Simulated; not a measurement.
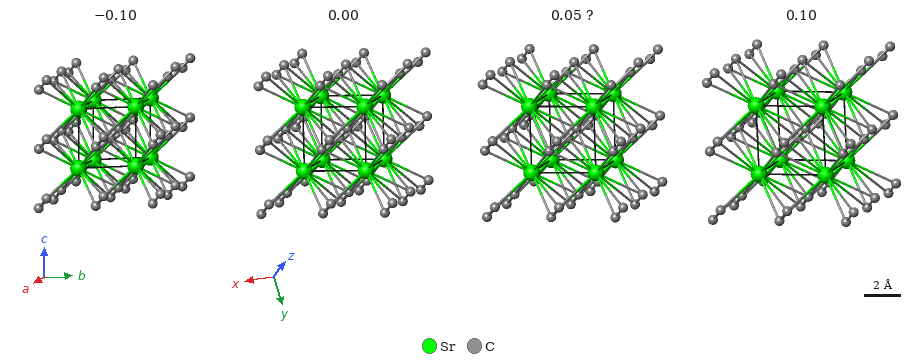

A scan of a crystal of SrC$_{2}$ (R-3m): the cell is strained equally along x and y, with the atoms kept at their fractional coordinates. x, y and z are the Cartesian axes of the input. Style: ball-and-stick. Shown: the cell of the calculation, slightly off an axis.

Theory: DFT PBEsol, scalar-relativistic, plane waves, PAW. (plane-wave cutoff 420 eV; k-point mesh 9 × 9 × 9; occupations gaussian; smearing width 0.05 eV; no spin polarisation). Energies (free energies at the smearing named) are counted from the cell as listed in its source, which wasn't relaxed.

```json
{"strain": "−0.1000", "energy change (meV/atom)": "75.3"}
{"strain": "−0.0750", "energy change (meV/atom)": "23.1"}
{"strain": "−0.0500", "energy change (meV/atom)": "−3.2"}
{"strain": "−0.0250", "energy change (meV/atom)": "−9.4"}
{"strain": "0.0000", "energy change (meV/atom)": "0.0"}
{"strain": "0.0250", "energy change (meV/atom)": "21.4"}
{"strain": "0.0500", "energy change (meV/atom)": "?"}
{"strain": "0.0750", "energy change (meV/atom)": "88.8"}
{"strain": "0.0875", "energy change (meV/atom)": "109.2"}
{"strain": "0.1000", "energy change (meV/atom)": "130.6"}
```

Estimate the missing energy from the other rows, and compare with the calculation.

Answer. A straight line between the two neighbours gives 55.1 meV/atom. A cubic through the four nearest rows (0.0000, 0.0250, 0.0750, 0.0875) gives, with Lagrange weights, (−0.1429)(0.0) + (0.6000)(21.4) + (1.0000)(88.8) + (−0.4571)(109.2) = 51.7 meV/atom. The calculation gives 51.8 meV/atom, so the cubic is 0.1 meV/atom too low and the straight line 3.3 meV/atom too high, as the curve bends upwards here.

The whole profile:

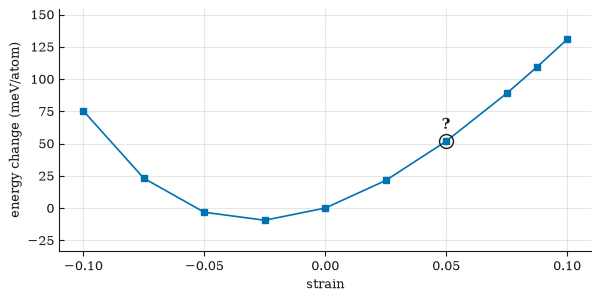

Timing: 10 of the runs behind this (PBEsol single point; inputs of 3 atoms) took 3.1 to 4.8 s of wall time each (median 4.3 s), on one thread (processor not recorded). Launch command: `dft run input.yaml --threads 1 --pin off --max-ram 1228MiB --backend cpu --events-out ev --progress --plain --runs-dir out`. The program was a development build.
